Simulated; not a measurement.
# Calculations on MoS2

### Relaxation

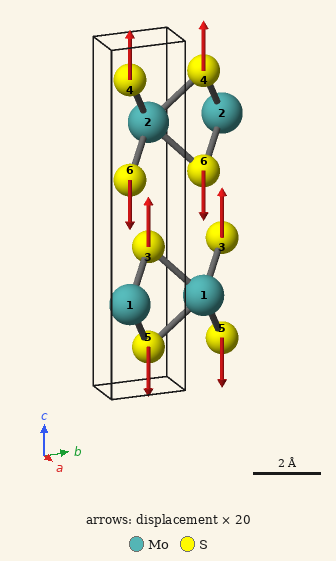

This is a relaxation of crystalline MoS$_{2}$ (set up in P6_3/mmc). The starting structure is drawn; red arrows show the displacements (the part carried along by the change of the cell is left out), 20 times their true length.

The picture is a ball-and-stick view of the cell of the calculation, repeated 1 × 2 × 1 with one cell outlined, seen slightly off an axis.

Case: relaxed at 60 GPa.

Computed with DFT r2SCAN, scalar-relativistic, plane waves, PAW.

The input:
```yaml
crystal:
  lattice:
    - [2.9248199907, 0.0, 0.0]
    - [-1.4624099953, 2.5329684134, 0.0]
    - [0.0, 0.0, 10.6110442517]
  atoms:
    - { symbol: Mo, position: [0.6666666667, 0.3333333333, 0.25] }
    - { symbol: Mo, position: [0.3333333333, 0.6666666667, 0.75] }
    - { symbol: S, position: [0.3333333333, 0.6666666667, 0.393468443] }
    - { symbol: S, position: [0.6666666667, 0.3333333333, 0.893468443] }
    - { symbol: S, position: [0.3333333333, 0.6666666667, 0.106531557] }
    - { symbol: S, position: [0.6666666667, 0.3333333333, 0.606531557] }
basis:
  ecutwfc: 500
kpoints:
  mp_grid: { grid: [12, 12, 4] }
hamiltonian:
  xc: r2scan
scf:
  occupations: { method: gaussian, width: 0.1 }
output:
  forces: true
  stress: true
  eigenvalues: true
relax:
  adjacent_minimum: "off"
  f_tol: 0.008
  max_steps: 50
  cell: { stress_tol: 0.08, p_target: 60.0 }
```

Command:
```bash
dft run input.yaml --threads 1 --pin off --max-ram 2560MiB --backend cpu --events-out ev --progress --plain --runs-dir out
```

Atoms of which element are displaced furthest, and by how much?

Sulfur: up to 0.076 Å, against 0.000 Å for molybdenum.

What did the optimiser do to the structure, and how much energy did it gain?

The largest moves relative to the cell, 0.076 Å, are those of S3, S4, S5 and S6. S6 goes along −c. Mo stays in place. Cell: a = b 2.925 → 2.889 Å (−1.2 %), c 10.611 → 10.437 Å (−1.6 %). Volume −4.0 %. Near-neighbour distances that change, for instance: Mo1–Mo1 2.925 → 2.889 Å, Mo1–S3 2.274 → 2.293 Å. Bond angles that change, for instance: S3–Mo1–S5 84.1° → 86.7°. The space group stays P6_3/mmc (No. 194). After 5 accepted moves (6 points after the start) the energy has risen by 152 meV per atom. With the target pressure of 60 GPa, the enthalpy E + pV changes by −45.5 meV per atom. The largest force component goes from 1.6 to 0.00042 eV/Å. Pressure: 56.82 GPa at the start and 60.00 GPa at the end. The SCF was repeated once at an unchanged geometry on a basis and grid sized afresh for the cell, which shifted the energy by 0.2 meV per atom at most.

### Relaxation

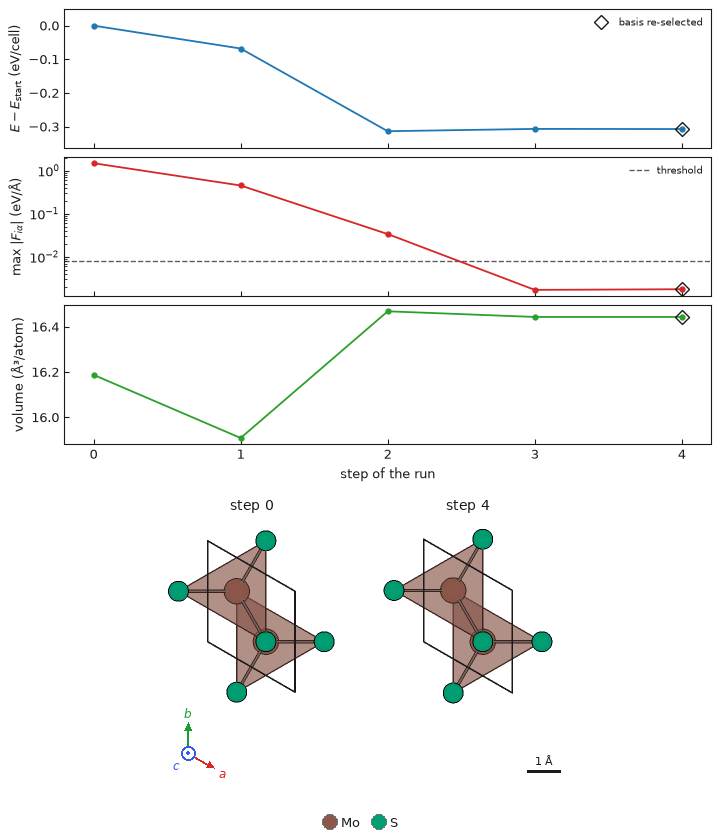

First and last geometry of a relaxation of a crystal of MoS2 (set up in P6_3/mmc), with the history of the run. Style: polyhedral. Shown: the cell of the calculation, along the c axis.

Case: relaxed at 8 GPa.

All numbers below come from an electronic-structure code, DFT r2SCAN, scalar-relativistic, plane waves, PAW. Settings: plane-wave cutoff 500 eV; k-point mesh 12 × 12 × 4; occupations gaussian; smearing width 0.02 eV; target pressure 8 GPa; no spin polarisation; cell and atoms relaxed; force threshold 0.008 eV/Å; at most 50 steps.

Question: Did the run converge, and what did it change?

Answer: It converged. The largest moves relative to the cell, 0.065 Å, are those of S atoms. Mo stays in place. Cell: a = b 3.076 → 3.124 Å (+1.5 %), c 11.849 → 11.674 Å (−1.5 %). Volume +1.6 %. Near-neighbour distances that change, for instance: Mo–S 2.333 → 2.382 Å, Mo–Mo 3.076 → 3.124 Å. The space group stays P6_3/mmc (No. 194). Over 3 accepted moves (4 points after the start) the energy falls by 0.307 eV per cell of the calculation. With the target pressure of 8 GPa, the enthalpy E + pV changes by −0.230 eV per cell of the calculation. Largest force component: 1.5 eV/Å at the start, 0.0018 eV/Å at the end. The pressure goes from 18.75 to 8.01 GPa. The SCF was repeated once at an unchanged geometry on a basis and grid sized afresh for the cell, which shifted the energy by 0.4 meV per cell of the calculation at most.

Limits of the set-up: without a dispersion correction the spacing of layers or molecules that only dispersion holds together is unreliable.

### Series

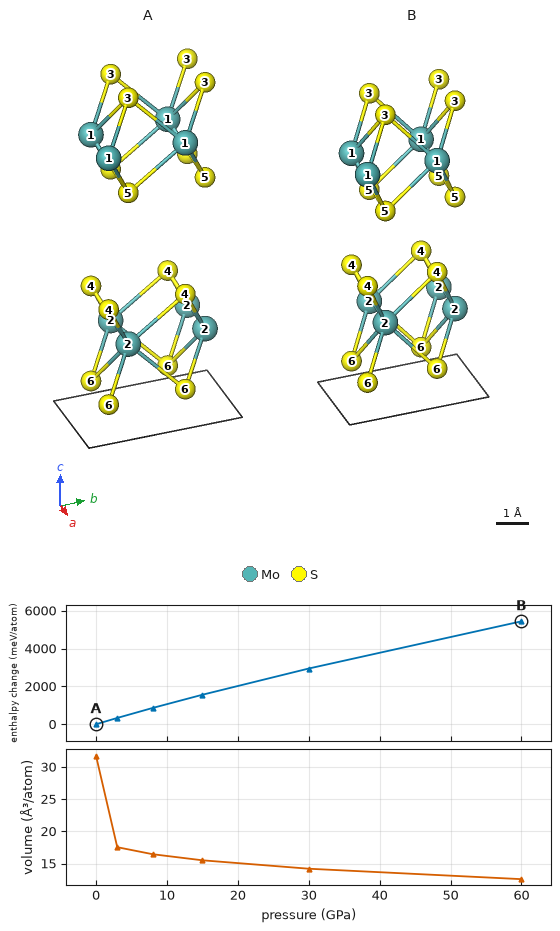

Members of a series of calculations on solid MoS2 (set up in P-3m1), marked on the first curve. A ball-and-stick model of the 2 × 2 repeat of the cell, outlined in the plane, without the vacuum, seen slightly off an axis.

All numbers below come from DFT r2SCAN, scalar-relativistic, plane waves, PAW. (plane-wave cutoff 500 eV; occupations gaussian; no spin polarisation) The k-mesh is chosen for each cell (12×12×2, 12×12×4). Smearing widths differ between the runs.

**Describe the series.**

The structure is relaxed at several pressures. A (pressure 0.0 GPa): enthalpy change 0.0 meV/atom, volume 31.75 Å³ per atom. B (pressure 60.0 GPa): enthalpy change 5436 meV/atom, volume 12.57 Å³ per atom. The rest compares A with B. In the plane the drawn cell goes a 6.368 → 5.778 Å (−9.3 %), b 6.368 → 5.778 Å (−9.3 %). Near-neighbour distances before and after: Mo–S 2.406 → 2.293 Å.

Limits of the set-up: without a dispersion correction the spacing of layers or molecules that only dispersion holds together is unreliable.

Cost: 5 of the runs behind this (inputs of 6 atoms) took 1.8 to 12 min of wall time each (median 2 min), on one thread of Arm Neoverse V1. The hosts were shared, and the program was a development build.
